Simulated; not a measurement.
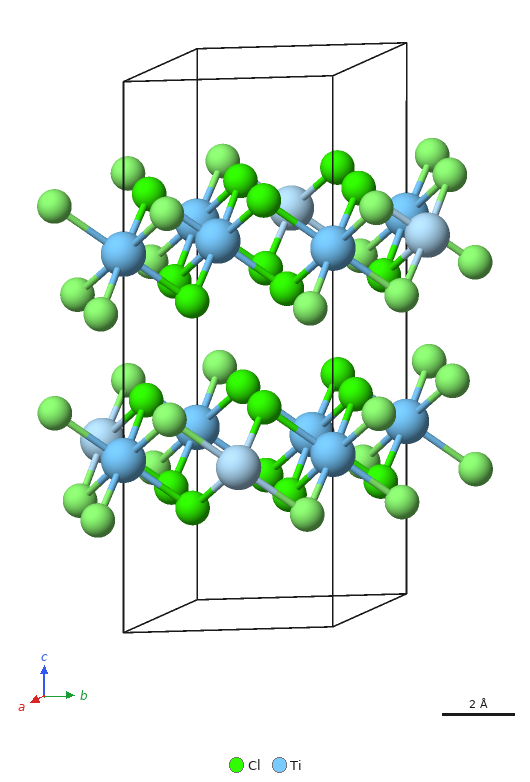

Figure 1. The structure (ball-and-stick view of the cell of the calculation, with the vacuum cut short, seen slightly off an axis; neighbours outside the cell are drawn fainter). Near neighbours in the crystal (not all of them lie inside the picture): Cl has 2 Ti at 2.41 Å; Ti has 6 Cl at 2.41 Å.

Single-point calculation, with input and output: TiCl$_{3}$ (part 1 of 2)

System: TiCl$_{3}$ (slab, 16 atoms in the cell).
Method: DFT PBE+D3(BJ), scalar-relativistic, plane waves, PAW, spin-polarised.

The structure derives from an entry of the Crystallography Open Database. It belongs to a series of runs on one base structure; here: (0 0 1) slab cut from the bulk. Figures and captions count atoms from 1; the log counts them from 0 in places.

### Log
```
Engine: dft, aarch64-unknown-linux-gnu
Pseudopotentials: kind: paw
Pseudopotential: Cl, paw, valence charge 7, recommended cutoff 420 eV (normal), Cl.paw
Pseudopotential: Ti, paw, valence charge 12, recommended cutoff 420 eV (normal), Ti.paw
Functional definition: PBE
  parameter kappa = 0.804
  parameter beta = 0.06672455060314922
  exchange = pbe_x(kappa = kappa, mu = beta*pi^2/3)
  correlation = pbe_c(beta = beta)
Crystal: 16 atoms, lattice volume = 728.621 Å³
Basis set: ecut = 420 eV, 14215 PW (Γ), exchange–correlation on 80×80×320 points (8 copies of the dense FFT grid, shifted against one another)
Bands: 84, of which v1, the nominal top of the filled ones, is band 66 counted from 1 (65 counted from 0)
Symmetry: 3 space group operations
k-points: 8 of 36 (time reversal used)
Non-local potential: Cl, projectors of the file, l = 0: 2, l = 1: 2, l = 2: 2
Non-local potential: Ti, projectors of the file, l = 0: 3, l = 1: 2, l = 2: 3, l = 3: 1
PAW form: soft (Blöchl's): semilocal exchange-correlation on the pseudo side does not see the compensation charge
PAW one-centre angular grid: Cl, 110 points (default); XC on 64 Gauss nodes
PAW one-centre angular grid: Ti, 590 points (default); XC on 64 Gauss nodes
Initial density: superposition of atomic densities (neutral atoms: chi_scale 0, normalization atom)
Starting moments: Σ|m| = 3.32 μB on 4 of 16 sites
Initial wavefunctions: pseudopotential atomic-orbital guess
Functional: x = pbe(κ = 0.804, μ = 0.2195149727645171), c = pbe(β = 0.06672455060314922)
SCF iter   1: F=—  HF=-22984.188848 eV  |F-HF|=—  |Δ(HF+E_count)|=         —  Δρ=1.50e-2 (↑1.35e-2 ↓1.50e-2)  dr2=7.25e0  dr2_m=9.73e-2  M=4.000 μB ∫|m|=4.098 μB  β_m=1.00  ethr=3.10e-3  p=-0.000 e·Å  D=-1.24e-14 V/Å  ΔV_dip=0.00 eV  dr2_dipole=2.02e-8  V_vac-E_F(+/−)=5.30/5.30 eV  ⟨swp⟩=8.9  Hψ=5872  notcnv=0
Mixer restart at iter 1: flushing history
efield: sawtooth ramp at fractional position 0.9800 (placed from the atoms, in the widest stretch of the axis that holds none; the zero of the levels goes with the place), width 0.0400; the density the first Hamiltonian is built on has a dipole p = -0.000 e·Å; the dipole correction subtracts the counter field D = -1.24e-14 V/Å, which shifts the + side's vacuum level by +0.00 eV against the − side's; the planar-averaged density in the ramp window peaks in size at 1.3e-6 e/Å³
preconditioner: auto → LDOS  [metal: Δε(μ)=0.014 eV  Ē_g=9.313 eV  σ=0.100 eV  W_gap=0.08  n_scr=92 (ndim 8)  ℏωp=13.8 eV  f_vac=0.496  D(μ)=13.20/eV (n_scr^D=78)]
spin=Collinear: LDOS preconditioning applied to the charge; magnetization (m = ρ↑ − ρ↓) channel mixes plain (no charge-response kernel on spin).
SCF iter   2: F=—  HF=-22982.677621 eV  |F-HF|=—  |Δ(HF+E_count)|=    1.51e0  Δρ=9.24e-3 (↑8.65e-3 ↓9.24e-3)  dr2=3.01e0  dr2_m=2.39e-3  M=4.000 μB ∫|m|=4.196 μB  β_m=0.44  ethr=3.10e-3  p=0.000 e·Å  D=6.51e-6 V/Å  ΔV_dip=-0.00 eV  dr2_dipole=3.94e-8  V_vac-E_F(+/−)=5.19/5.19 eV  ⟨swp⟩=2.9  Hψ=2262  notcnv=0  defer=144
density mixer auto → msr1: a metal under ldos (density of states about μ 0.91 of a free-electron gas's, 92 screened modes)
SCF iter   3: F=—  HF=-22981.642949 eV  |F-HF|=—  |Δ(HF+E_count)|=    1.03e0  Δρ=3.97e-3 (↑3.97e-3 ↓3.51e-3)  dr2=3.61e-1  dr2_m=1.92e-2  M=4.000 μB ∫|m|=4.347 μB  β_m=0.66  ethr=2.28e-3  p=-0.000 e·Å  D=-1.62e-6 V/Å  ΔV_dip=0.00 eV  dr2_dipole=6.50e-8  V_vac-E_F(+/−)=5.20/5.20 eV  ⟨swp⟩=2.8  Hψ=2308  notcnv=0  defer=144
SCF iter   4: F=—  HF=-22981.625219 eV  |F-HF|=—  |Δ(HF+E_count)|=   1.77e-2  Δρ=9.99e-4 (↑9.99e-4 ↓4.67e-4)  dr2=4.84e-3  dr2_m=2.22e-3  M=4.000 μB ∫|m|=4.353 μB  β_m=0.72  ethr=2.73e-4  p=0.000 e·Å  D=8.25e-6 V/Å  ΔV_dip=-0.00 eV  dr2_dipole=3.24e-8  V_vac-E_F(+/−)=5.25/5.25 eV  ⟨swp⟩=2.5  Hψ=2354  notcnv=0  defer=144
SCF iter   5: F=—  HF=-22981.637061 eV  |F-HF|=—  |Δ(HF+E_count)|=   1.18e-2  Δρ=3.87e-4 (↑3.87e-4 ↓2.19e-4)  dr2=1.48e-3  dr2_m=2.85e-4  M=4.000 μB ∫|m|=4.339 μB  β_m=0.71  ethr=3.67e-6  p=-0.000 e·Å  D=-4.02e-6 V/Å  ΔV_dip=0.00 eV  dr2_dipole=2.59e-9  V_vac-E_F(+/−)=5.21/5.21 eV  ⟨swp⟩=2.0  Hψ=2416  notcnv=0  defer=144
SCF iter   6: F=—  HF=-22981.637445 eV  |F-HF|=—  |Δ(HF+E_count)|=   3.84e-4  Δρ=1.12e-4 (↑1.12e-4 ↓8.11e-5)  dr2=1.37e-4  dr2_m=2.67e-5  M=4.000 μB ∫|m|=4.330 μB  β_m=0.76  ethr=1.12e-6  p=-0.000 e·Å  D=-1.82e-7 V/Å  ΔV_dip=0.00 eV  dr2_dipole=3.00e-10  V_vac-E_F(+/−)=5.19/5.19 eV  ⟨swp⟩=2.1  Hψ=2217  notcnv=0  defer=144
SCF iter   7: F=—  HF=-22981.637622 eV  |F-HF|=—  |Δ(HF+E_count)|=   1.77e-4  Δρ=5.19e-5 (↑5.19e-5 ↓2.34e-5)  dr2=1.35e-5  dr2_m=5.49e-6  M=4.000 μB ∫|m|=4.328 μB  β_m=0.84  ethr=1.04e-7  p=-0.000 e·Å  D=-5.18e-7 V/Å  ΔV_dip=0.00 eV  dr2_dipole=5.28e-11  V_vac-E_F(+/−)=5.19/5.19 eV  ⟨swp⟩=2.1  Hψ=2361  notcnv=0  defer=144
SCF iter   8: F=—  HF=-22981.637646 eV  |F-HF|=—  |Δ(HF+E_count)|=   2.36e-5  Δρ=3.15e-5 (↑3.15e-5 ↓8.29e-6)  dr2=3.73e-6  dr2_m=1.95e-6  M=4.000 μB ∫|m|=4.327 μB  β_m=0.92  ethr=1.02e-8  p=0.000 e·Å  D=6.87e-8 V/Å  ΔV_dip=-0.00 eV  dr2_dipole=3.41e-11  V_vac-E_F(+/−)=5.19/5.19 eV  ⟨swp⟩=2.0  Hψ=2413  notcnv=0  defer=144
SCF iter   9: F=—  HF=-22981.637651 eV  |F-HF|=—  |Δ(HF+E_count)|=   5.04e-6  Δρ=1.43e-5 (↑1.43e-5 ↓7.26e-6)  dr2=2.27e-6  dr2_m=3.15e-7  M=4.000 μB ∫|m|=4.327 μB  β_m=0.89  ethr=2.82e-9  p=-0.000 e·Å  D=-3.47e-7 V/Å  ΔV_dip=0.00 eV  dr2_dipole=4.37e-12  V_vac-E_F(+/−)=5.19/5.19 eV  ⟨swp⟩=2.0  Hψ=2418  notcnv=0  defer=144
SCF iter  10: F=—  HF=-22981.637652 eV  |F-HF|=—  |Δ(HF+E_count)|=   8.08e-7  Δρ=4.80e-6 (↑4.80e-6 ↓3.60e-6)  dr2=4.63e-7  dr2_m=3.10e-8  M=4.000 μB ∫|m|=4.327 μB  β_m=0.81  ethr=1.72e-9  p=0.000 e·Å  D=3.30e-7 V/Å  ΔV_dip=-0.00 eV  dr2_dipole=1.98e-11  V_vac-E_F(+/−)=5.19/5.19 eV  ⟨swp⟩=2.0  Hψ=2379  notcnv=0  defer=144
SCF iter  11: F=—  HF=-22981.637652 eV  |F-HF|=—  |Δ(HF+E_count)|=   1.96e-7  Δρ=1.72e-6 (↑1.72e-6 ↓8.93e-7)  dr2=3.02e-8  dr2_m=3.14e-9  M=4.000 μB ∫|m|=4.327 μB  β_m=0.72  ethr=3.51e-10  p=0.000 e·Å  D=2.81e-8 V/Å  ΔV_dip=-0.00 eV  dr2_dipole=8.92e-13  V_vac-E_F(+/−)=5.19/5.19 eV  ⟨swp⟩=2.1  Hψ=2413  notcnv=0  defer=144
SCF iter  12: F=-22981.637652 eV  HF=-22981.637652 eV  |F-HF|=3.07e-8  |Δ(HF+E_count)|=   1.47e-8  Δρ=1.64e-6 (↑1.64e-6 ↓2.83e-7)  dr2=4.72e-8  dr2_m=3.68e-9  M=4.000 μB ∫|m|=4.327 μB  ethr=2.29e-11  p=0.000 e·Å  D=5.16e-8 V/Å  ΔV_dip=-0.00 eV  dr2_dipole=4.84e-10  V_vac-E_F(+/−)=5.19/5.19 eV  ⟨swp⟩=13.7  Hψ=9890  notcnv=0
SCF 1 converged in 12 iterations: F = -22981.637652 eV  dr2 = 4.72e-8
  greatest PAW one-centre occupation: 0.999 electrons in one spin orbital (limit 2), on the Ti atom at site 12 (counted from 0), in its partial waves of l = 0
```

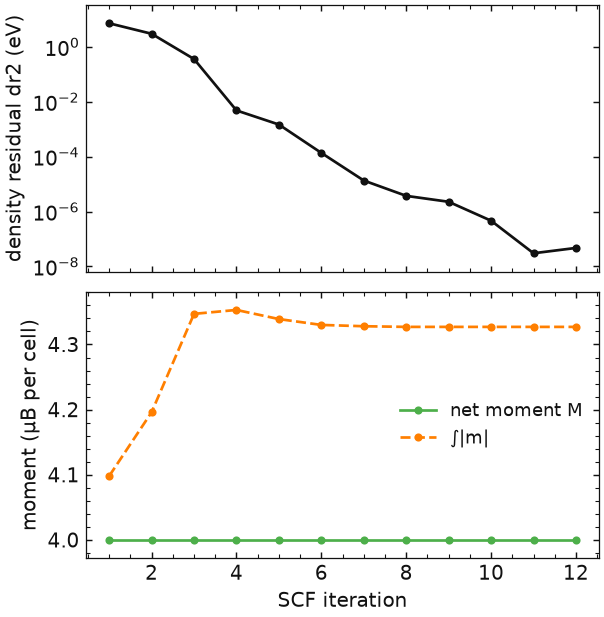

Figure 2. Convergence of the self-consistent field: density residual dr2 and magnetic moment against the SCF iteration. The residual falls almost steadily, with no more than small rises. The net moment stays at 4.0 μB per cell.

```
WARN: The input density's exchange-correlation potential varies sharply where the density is thin. Do not read a vacuum level from v_tot or v_xc, or from such a field of the output density. On a cell that repeats whose density bears no net charge and no dipole along the vacuum's axis use v_es (v_loc + v_h of the components); under efield.dipole_correction with no amplitude use v_es + v_field, which holds any external_charges[].barrier, or the levels of the report's work_function block, which leave it out; under a non-zero efield.amplitude the vacuum is tilted and has no level; on a cell that repeats and bears such a dipole with no correction it is tilted too, and efield.dipole_correction with no amplitude gives each side of its ramp a level where efield: is served; in a cell that repeats whose density bears a net charge (total_charge, or a fill off its count) it is curved and has none; of a slab under crystal.periodic whose density bears no net charge use v_es, which has a level on each side, short of where the two are joined; of another it falls or rises all the way out and has none; of a slab beside external_charges read slab_vacuum_level instead, which it has where they leave it neutral. The grid or the basis barely resolves most such structure, and the values can differ between equally converged runs; as a rule a tighter scf.convergence.dr2_threshold does not remove it. Where the density itself ripples (under the LDA too) a higher basis.ecutwfc lessens it. The files hold the spikes' plane waves up to the density's cutoff. Files: v_tot and the like, and their columns of v_z.tsv (output.write_potential); v_xc and the like, and their columns of v_comp_z.tsv (output.write_potential_components); where files of the output density stand in their place, no point of their own thin density is over the threshold below, and this is of outcome.potential() and, of a run that writes arrays (npy), the arrays of these names. Measured: with its Gaussian average of σ = 0.25 Å subtracted twice, the exchange-correlation potential is over 0.1 eV at 11 of the grid points where the equally averaged density (valence and model cores) is under 1e-3 e/Å³, and 0.326 eV at the most among them, at an averaged density of 1.6e-9 e/Å³. See output.write_potential in the manual, Limitations
SCF converged after 12 iterations
Magnetization: 4.0000 μB (68.0000 up, 64.0000 down)
Absolute magnetization: 4.3212 μB (∫|ρ↑−ρ↓|, with the PAW one-centre terms)
Spin contamination: 0.0280 ħ² per cell (⟨S²⟩ above its minimum at these occupations)
Per-site moments (μB) at R_I (Å): [(0.0009526863430086409, 0.9945500894410225), (0.0009526863430088665, 0.9945500894410227), (0.0009526863430087255, 0.9945500894410225), (0.7568709464613685, 0.9945500894410222), (0.7575207064620478, 0.9945500894410225), (-0.0002526304284262261, 0.9945500894410222), (-0.0002526304284261163, 0.9945500894410222), (-0.0002526304284262327, 0.9945500894410224), (-0.000252217109948199, 0.9945500894410227), (-0.00025221710994829494, 0.9945500894410225), (-0.0002522171099482047, 0.9945500894410227), (0.7575159607538648, 0.994550089441022), (0.7568898184068975, 0.9945500894410225), (0.0009531099339640624, 0.9945500894410222), (0.0009531099339641639, 0.9945500894410222), (0.0009531099339641588, 0.994550089441022)]
Free energy (F): -22981.637652 eV
Harris-Foulkes:  -22981.637652 eV  (|F-HF|=3.07e-8)
Internal energy: -22981.580251 eV  (E = F + TS)
E sigma→0 (E₀):  -22981.608951 eV
Entropy (-TS):   -0.057401 eV (-3.588 meV/atom)
Fermi energy:    0.265077 eV
Dipole field:    D = -0.000015 V/Å  (p = -0.000062 e·Å, saw-weighted, corrected)
Work function:   Φ+ = 5.1946 eV   Φ− = 5.1942 eV
Levels:          The Fermi level and band energies are counted from a zero that moves with the ramp; work functions are not
--- Per-component energies (eV) ---
  E_band       = -1947.588809
  E_kinetic    = 3019.230940
  E_local      = -66705.610646  (includes V_loc(G=0)·N_el)
  E_nonlocal   = 373.422740
  E_hartree    = 31978.867745
  E_xc         = -1675.055505
  E_vxc        = -1951.657566  (∫ρ·V_xc dr)
  E_paw        = -12099.170526  (= ΣΔE_a)
  E_vpaw       = -640.707714  (= ΣTr[D̂ρ^β])
  E_aug_tail   = 0.001593  (compensation charges beyond the density's cutoff)
  E_efield     = 0.000000  (sawtooth field / dipole correction)
  E_vefield    = 0.000000  (∫n·V_field dr)
  E_ewald      = 22130.213451
  E_disp       = -3.480043  (pairwise vdW)
  E_smearing   = -0.057401  (= −TS)
  E_closure    = 0.000000  (closes the sum)
  Σ components = -22981.637652   (vs F -22981.637652, Δ=0.00e0)
--- Forces (eV/Å), atoms counted from 1 ---
  atom   1  Cl    -0.00424472    -0.00751018    -0.04753145
  atom   2  Cl     0.00862637     0.00007905    -0.04753145
  atom   3  Cl    -0.00438165     0.00743113    -0.04753145
  atom   4  Ti    -0.00000000     0.00000000     0.05067741
  atom   5  Ti     0.00000000    -0.00000000     0.05070038
  atom   6  Cl     0.00135404    -0.00019955     0.00860311
  atom   7  Cl    -0.00050421     0.00127241     0.00860311
  atom   8  Cl    -0.00084984    -0.00107286     0.00860311
  atom   9  Cl    -0.00134756     0.00020300    -0.00860045
  atom  10  Cl     0.00049798    -0.00126853    -0.00860045
  atom  11  Cl     0.00084959     0.00106552    -0.00860045
  atom  12  Ti     0.00000000     0.00000000    -0.05070078
  atom  13  Ti    -0.00000000    -0.00000000    -0.05067839
  atom  14  Cl     0.00425071     0.00751425     0.04752942
  atom  15  Cl    -0.00863289    -0.00007590     0.04752942
  atom  16  Cl     0.00438217    -0.00743835     0.04752942
  max |Σ_I F_I| component: 5.35e-7 eV/Å
--- Stress (GPa, compression-positive) ---
        0.052179       0.000000      -0.000000
       -0.000000       0.052179      -0.000000
       -0.000000      -0.000000       0.118255
  P = ⅓ Tr σ = 0.0742 GPa (0.742 kbar)
--- Band table (eV; the first three rows and the last of 16) ---
  k-point 0 ↑: bands = ["-58.2225", "-58.2224", "-58.2144", "-58.2143", "-34.5289", "-34.5289", "-34.5289", "-34.5289", "-34.4722", "-34.4722", "-34.4722", "-34.4722", "-34.4417", "-34.4416", "-34.4209", "-34.4209", "-16.4298", "-16.3385", "-15.7442", "-15.6373", "-15.4591", "-15.4591", "-15.4532", "-15.4532", "-15.3973", "-15.3973", "-15.3946", "-15.3946", "-5.8013", "-5.6318", "-5.5705", "-5.3718", "-5.1668", "-5.1668", "-5.1442", "-5.1442", "-5.0283", "-5.0283", "-4.9801", "-4.9801", "-4.5583", "-4.5032", "-4.3577", "-4.3577", "-4.3216", "-4.3216", "-4.3192", "-4.2889", "-3.9907", "-3.9907", "-3.9857", "-3.9857", "-3.7043", "-3.6486", "-3.3351", "-2.8115", "-2.7743", "-2.7743", "-2.7031", "-2.7031", "-2.3844", "-2.3844", "-2.3442", "-2.3442", "0.2792", "0.2792", "0.2891", "0.2891", "0.3400", "0.4284", "0.4555", "0.4588", "0.6860", "0.6860", "0.7172", "0.7172", "2.3115", "2.3115", "2.3296", "2.3296", "2.4347", "2.4347", "2.5068", "2.5068"]
```

The PBE+D3(BJ) single point behind this (16 atoms in its input) took 77 s on 2 threads of Arm Neoverse V2, with a peak memory of 1.5 GiB. Command: `dft run input.yaml --threads 2 --pin off --max-ram 5120MiB --backend cpu --events-out ev --progress --plain --runs-dir out`. The host was shared, and the program was a development build.
